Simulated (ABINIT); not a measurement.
## Ni: single-point calculation (part 2 of 2)

Ni (Im-3m, 1 atom in the cell); Kohn-Sham DFT of a periodic cell, LDA, JTH PAW PBE v2.0, spin-polarised (ABINIT 10.8.3); cutoff 1333.36 eV, 13×13×13 k-mesh, fermi-dirac of 0.05 eV, collinear spins. The structure derives from a Materials Project entry.

Geometry of the input (Å; fractional positions):
```
-1.3837  1.3837  1.3837
1.3837  -1.3837  1.3837
1.3837  1.3837  -1.3837
Ni 0.0000  0.0000  0.0000
```

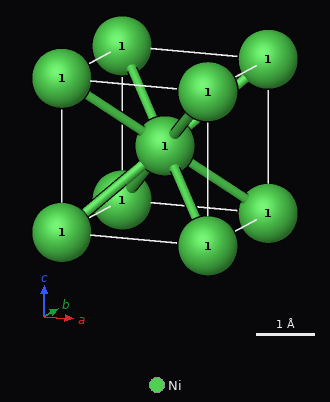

The input geometry (ball-and-stick view of the cell 2 times as large as that of the calculation, set on its symmetry axes, seen slightly off an axis; atoms are numbered from 1 in the order of the input). An atom can appear more than once, as a periodic image.

## What the program printed, continued
```
            rprim     -2.6148432727E+00  2.6148432727E+00  2.6148432727E+00
                       2.6148432727E+00 -2.6148432727E+00  2.6148432727E+00
                       2.6148432727E+00  2.6148432727E+00 -2.6148432727E+00
          spgroup         229
           spinat      0.0000000000E+00  0.0000000000E+00  1.0000000000E+00
           tolvrs      1.00000000E-09
           tsmear      1.83747000E-03 Hartree
            typat      1
           useylm           1
                       outvars : Printing only first  50 k-points.
            znucl       28.00000

================================================================================

 chkinp: Checking input parameters for consistency.

================================================================================
== DATASET  1 ==================================================================

--- !DatasetInfo
iteration_state: {dtset: 1, }
dimensions: {natom: 1, nkpt: 84, mband: 14, nsppol: 2, nspinor: 1, nspden: 2, mpw: 1188, }
cutoff_energies: {ecut:  49.0, pawecutdg:  73.5, }
electrons: {nelect:   1.80000000E+01, charge:   0.00000000E+00, occopt:   3.00000000E+00, tsmear:   1.83747000E-03, }
meta: {optdriver: 0, ionmov: 0, optcell: 0, iscf: 17, paral_kgb: 0, }
...

 Exchange-correlation functional for the present dataset will be:
  LDA: Perdew-Wang 92 LSD fit to Ceperley-Alder data - ixc=7
  J.P.Perdew and Y.Wang, PRB 45, 13244 (1992)

 Real(R)+Recip(G) space primitive vectors, cartesian coordinates (Bohr,Bohr^-1):
 R(1)= -2.6148433  2.6148433  2.6148433  G(1)=  0.0000000  0.1912160  0.1912160
 R(2)=  2.6148433 -2.6148433  2.6148433  G(2)=  0.1912160  0.0000000  0.1912160
 R(3)=  2.6148433  2.6148433 -2.6148433  G(3)=  0.1912160  0.1912160  0.0000000
 Unit cell volume ucvol=  7.1514973E+01 bohr^3
 Angles (23,13,12)=  1.09471221E+02  1.09471221E+02  1.09471221E+02 degrees

 Coarse grid specifications (used for wave-functions):

 getcut: wavevector=  0.0000  0.0000  0.0000  ngfft=  30  30  30
         ecut(hartree)=     49.000   => boxcut(ratio)=   2.10209

 Fine grid specifications (used for densities):

 getcut: wavevector=  0.0000  0.0000  0.0000  ngfft=  36  36  36
         ecut(hartree)=     73.500   => boxcut(ratio)=   2.05962

--- Pseudopotential description ------------------------------------------------
- pspini: atom type   1  psp file is ./Ni.GGA_PBE-JTH.xml
 Pseudopotential format is: paw10
 basis_size (lnmax)=  6 (lmn_size= 18), orbitals=   0   0   1   1   2   2
 Spheres core radius: rc_sph= 1.81432190
 Shapefunction is SIN type: shapef(r)=[sin(pi*r/rshp)/(pi*r/rshp)]**2
 Radius for shape functions =  1.60094920
 Compensation charge density is not taken into account in XC energy/potential

   3.95860501E+02                                ecore*ucvol(ha*bohr**3)
--------------------------------------------------------------------------------

================================================================================

--- !BeginCycle
iteration_state: {dtset: 1, }
solver: {iscf: 17, nstep: 100, nline: 4, wfoptalg: 10, }
tolerances: {tolvrs: 1.00E-09, }
...

     iter   Etot(hartree)      deltaE(h)  residm     nres2   difmagsph maxmagsph
 ETOT  1  -169.91790094984    -1.699E+02 1.022E+01 5.636E+01 2.700E-01 2.700E-01
 ETOT  2  -171.07555541806    -1.158E+00 4.758E-02 1.822E+02 1.150E-01 3.850E-01
 ETOT  3  -170.97688458594     9.867E-02 7.496E-02 1.667E+00 5.044E-02 4.355E-01
 ETOT  4  -170.97629702207     5.876E-04 4.250E-02 5.237E+00 1.450E-02 4.500E-01
 ETOT  5  -170.97376953778     2.527E-03 2.177E-01 5.835E-02 2.678E-02 4.767E-01
 ETOT  6  -170.97379712032    -2.758E-05 1.677E-02 3.458E-02 1.398E-02 4.907E-01
 ETOT  7  -170.97379910577    -1.985E-06 4.889E-04 2.882E-02 7.737E-03 4.985E-01
 ETOT  8  -170.97379917120    -6.542E-08 3.887E-04 2.362E-02 6.637E-03 5.051E-01
 ETOT  9  -170.97380640125    -7.230E-06 1.191E-04 8.139E-03 4.181E-02 5.469E-01
 ETOT 10  -170.97380444206     1.959E-06 1.999E-04 5.462E-04 1.427E-02 5.612E-01
 ETOT 11  -170.97380385133     5.907E-07 5.715E-05 1.888E-04 7.588E-03 5.536E-01
 ETOT 12  -170.97380412848    -2.771E-07 8.501E-05 1.743E-05 8.630E-03 5.622E-01
 ETOT 13  -170.97380414330    -1.482E-08 2.597E-05 4.413E-06 8.378E-04 5.614E-01
 ETOT 14  -170.97380414554    -2.237E-09 3.407E-05 1.928E-06 1.744E-03 5.597E-01
 ETOT 15  -170.97380414983    -4.293E-09 1.119E-05 7.752E-08 9.320E-04 5.606E-01
 ETOT 16  -170.97380415002    -1.955E-10 1.372E-05 2.610E-09 1.830E-04 5.604E-01
 ETOT 17  -170.97380415003    -8.669E-12 4.830E-06 3.060E-11 3.153E-05 5.604E-01

 At SCF step   17       nres2   =  3.06E-11 < tolvrs=  1.00E-09 =>converged.

 Cartesian components of stress tensor (hartree/bohr^3)
  sigma(1 1)=  3.26347989E-04  sigma(3 2)=  0.00000000E+00
  sigma(2 2)=  3.26347989E-04  sigma(3 1)=  0.00000000E+00
  sigma(3 3)=  3.26347989E-04  sigma(2 1)=  0.00000000E+00

--- !ResultsGS
iteration_state: {dtset: 1, }
comment   : Summary of ground state results
lattice_vectors:
- [ -2.6148433,   2.6148433,   2.6148433, ]
- [  2.6148433,  -2.6148433,   2.6148433, ]
- [  2.6148433,   2.6148433,  -2.6148433, ]
lattice_lengths: [   4.52904,    4.52904,    4.52904, ]
lattice_angles: [109.471, 109.471, 109.471, ] # degrees, (23, 13, 12)
lattice_volume:   7.1514973E+01
convergence: {deltae: -8.669E-12, res2:  3.060E-11, residm:  4.830E-06, diffor: null, }
etotal    :  -1.70973804E+02
entropy   :   0.00000000E+00
fermie    :   4.16909000E-01
cartesian_stress_tensor: # hartree/bohr^3
- [  3.26347989E-04,   0.00000000E+00,   0.00000000E+00, ]
- [  0.00000000E+00,   3.26347989E-04,   0.00000000E+00, ]
- [  0.00000000E+00,   0.00000000E+00,   3.26347989E-04, ]
pressure_GPa:  -9.6015E+00
xred      :
- [  0.0000E+00,   0.0000E+00,   0.0000E+00, Ni]
cartesian_forces: # hartree/bohr
- [ -0.00000000E+00,  -0.00000000E+00,  -0.00000000E+00, ]
force_length_stats: {min:   0.00000000E+00, max:   0.00000000E+00, mean:   0.00000000E+00, }
...

 Integrated electronic and magnetization densities in atomic spheres:
 ------------------------------------------------------------------------------------------------------------
 Radius=ratsph(iatom), smearing ratsm=  0.0000. Diff(up-dn)=approximate z local magnetic moment.
    Atom    Radius    up_density   dn_density  Total(up+dn)  Diff(up-dn)
    1 Ni   1.81432     8.214100     7.653665     15.867765     0.560435
 ------------------------------------------------------------------------------------------------------------
  Sum:                 8.214100     7.653665     15.867765     0.560435
 Total magnetization (from the atomic spheres):                0.560435
 Total magnetization (exact up - dn):                          0.546685

================================================================================

 ----iterations are completed or convergence reached----

 Mean square residual over all n,k,spin=   30.408E-10; max=  48.303E-07
 reduced coordinates (array xred) for    1 atoms
       0.000000000000      0.000000000000      0.000000000000
 rms dE/dt=  0.0000E+00; max dE/dt=  0.0000E+00; dE/dt below (all hartree)
    1       0.000000000000      0.000000000000      0.000000000000

 cartesian coordinates (angstrom) at end:
    1      0.00000000000000     0.00000000000000     0.00000000000000

 cartesian forces (hartree/bohr) at end:
    1     -0.00000000000000    -0.00000000000000    -0.00000000000000
 frms,max,avg= 0.0000000E+00 0.0000000E+00   0.000E+00  0.000E+00  0.000E+00 h/b

 cartesian forces (eV/Angstrom) at end:
    1     -0.00000000000000    -0.00000000000000    -0.00000000000000
 frms,max,avg= 0.0000000E+00 0.0000000E+00   0.000E+00  0.000E+00  0.000E+00 e/A
 length scales=  1.000000000000  1.000000000000  1.000000000000 bohr
              =  0.529177210544  0.529177210544  0.529177210544 angstroms
 Fermi (or HOMO) energy (hartree) =   0.41691   Average Vxc (hartree)=  -0.50595
 Magnetization (Bohr magneton)=  5.46685439E-01
 Total spin up =  9.27334272E+00   Total spin down =  8.72665728E+00
 Eigenvalues (hartree) for nkpt=  84  k points, SPIN UP:
 kpt#   1, nband= 14, wtk=  0.00046, kpt=  0.0000  0.0000  0.0000 (reduced coord)
  -3.35233   -1.90678   -1.90678   -1.90678    0.08001    0.33146    0.33146    0.33146
   0.38514    0.38514    1.39605    1.39605    1.39605    1.57557
      occupation numbers for kpt#   1
   1.00000    1.00000    1.00000    1.00000    1.00000    1.00000    1.00000    1.00000
   1.00000    1.00000    0.00000    0.00000    0.00000    0.00000
 prteigrs : prtvol=0 or 1, do not print more k-points.

 Eigenvalues (hartree) for nkpt=  84  k points, SPIN DOWN:
 kpt#   1, nband= 14, wtk=  0.00046, kpt=  0.0000  0.0000  0.0000 (reduced coord)
  -3.32765   -1.88278   -1.88278   -1.88278    0.08196    0.35277    0.35277    0.35277
   0.40395    0.40395    1.39582    1.39582    1.39582    1.57746
      occupation numbers for kpt#   1
   1.00000    1.00000    1.00000    1.00000    1.00000    1.00000    1.00000    1.00000
   0.99914    0.99914    0.00000    0.00000    0.00000    0.00000
 prteigrs : prtvol=0 or 1, do not print more k-points.

--- !EnergyTerms
iteration_state     : {dtset: 1, }
comment             : Components of total free energy in Hartree
kinetic             :  2.89447867032948E+01
hartree             :  3.94069840219954E+01
xc                  : -6.58189979012800E+00
Ewald energy        : -1.12732534484108E+02
psp_core            :  5.53535129361478E+00
local_psp           : -1.19516818853984E+02
PAW spherical_terms : -6.02906792728300E+00
internal            : -1.70973199036598E+02
'-kT*entropy'       : -6.05122624874196E-04
total_energy        : -1.70973804159223E+02
total_energy_eV     : -4.65243422292132E+03
...

--- !EnergyTermsDC
iteration_state     : {dtset: 1, }
comment             : '"Double-counting" decomposition of free energy'
band_energy         : -1.47030881856682E+01
Ewald energy        : -1.12732534484108E+02
psp_core            :  5.53535129361478E+00
xc_dc               : -3.73587198998396E+01
PAW spherical_terms : -1.17142077514074E+01
internal            : -1.70973199027408E+02
'-kT*entropy'       : -6.05122624874196E-04
total_energy_dc     : -1.70973804150033E+02
total_energy_dc_eV  : -4.65243422267126E+03
...

--- !EnergyTermsWithPAWCore
iteration_state     : {dtset: 1, }
comment             : 'Components of total free energy, including PAW core contributions'
Total energy        : -1.51835555273441E+03
Total energy DC     : -1.51835555272522E+03
Total energy (eV)   : -4.13165594041860E+04
Total energy DC (eV): -4.13165594039359E+04
...

 Cartesian components of stress tensor (hartree/bohr^3)
  sigma(1 1)=  3.26347989E-04  sigma(3 2)=  0.00000000E+00
  sigma(2 2)=  3.26347989E-04  sigma(3 1)=  0.00000000E+00
  sigma(3 3)=  3.26347989E-04  sigma(2 1)=  0.00000000E+00

-Cartesian components of stress tensor (GPa)         [Pressure= -9.6015E+00 GPa]
- sigma(1 1)=  9.60148933E+00  sigma(3 2)=  0.00000000E+00
- sigma(2 2)=  9.60148933E+00  sigma(3 1)=  0.00000000E+00
- sigma(3 3)=  9.60148933E+00  sigma(2 1)=  0.00000000E+00

== END DATASET(S) ==============================================================
================================================================================

 -outvars: echo values of variables after computation  --------
            acell      1.0000000000E+00  1.0000000000E+00  1.0000000000E+00 Bohr
           etotal     -1.7097380415E+02
            fcart     -0.0000000000E+00 -0.0000000000E+00 -0.0000000000E+00
            rprim     -2.6148432727E+00  2.6148432727E+00  2.6148432727E+00
                       2.6148432727E+00 -2.6148432727E+00  2.6148432727E+00
                       2.6148432727E+00  2.6148432727E+00 -2.6148432727E+00
           strten      3.2634798901E-04  3.2634798901E-04  3.2634798901E-04
                       0.0000000000E+00  0.0000000000E+00  0.0000000000E+00
 Calculation completed.
```

## Summary

```json
{"quantity": "outcome", "value": "converged"}
{"quantity": "space group (tolerance 0.01 Å)", "value": "Im-3m (229)"}
{"quantity": "electrons treated", "value": "18"}
{"quantity": "free energy", "value": "−4652.4342 eV"}
{"quantity": "Fermi energy", "value": "11.345 eV"}
{"quantity": "gap on the k-point mesh", "value": "none (metallic)"}
{"quantity": "net moment of the cell", "value": "0.55 μB"}
{"quantity": "pressure", "value": "−9.60 GPa"}
{"quantity": "largest force (length of the vector)", "value": "under 0.001 eV/Å"}
```

The cell is under a tension of 9.6 GPa at this level, so it is not at its equilibrium volume.

Hardware: one thread of Arm Neoverse V1. The host was shared with other jobs.
